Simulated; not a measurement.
```
CELL_PARAMETERS angstrom
4.55805 0.00000 0.00000
-2.27902 3.94738 0.00000
0.00000 0.00000 7.42030
ATOMIC_POSITIONS crystal
Eu 0.00000 0.00000 0.00000
Cd 0.33333 0.66667 0.63476
Cd 0.66667 0.33333 0.36524
As 0.33333 0.66667 0.24426
As 0.66667 0.33333 0.75574
```

Space group P-3m1; a structure from a database of computed crystals, not necessarily the ambient phase; computed pressure about −7 GPa in this cell; no Hubbard U on the f states and no spin–orbit coupling; spin-polarised.

Theory: Kohn-Sham DFT of a periodic cell, LDA, built-in PAW.

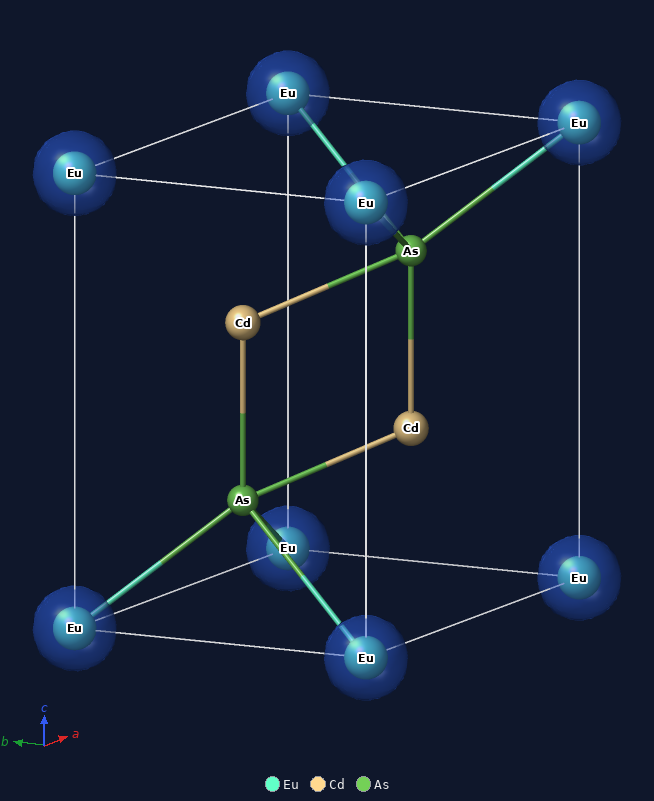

EuCd2As2. Isosurface of the spin density at +1.5 e/Å³ (blue), seen at an oblique angle. Sticks mark near contacts.

In a PAW calculation such maps are meaningful between the atoms, not at the nuclei.

Q: Where is the spin, and how is it ordered?

A: The spin density sits on Eu: +6.8 μB in one cell of 5 atoms: parallel moments, as they must be, since the calculation's own cell holds one magnetic site. The cell of the calculation (5 atoms) carries 6.9 μB of net spin moment.

A run of the LDA single point behind this (5 atoms in its input) took 26 s on one thread of Intel Xeon at 2.3 GHz, with a peak memory of 0.64 GiB. The command was `dft run input.yaml --threads 1 --pin off --max-ram 3584MiB --backend cpu --events-out ev --progress --plain --runs-dir out`. The host was shared, and the program was a development build.
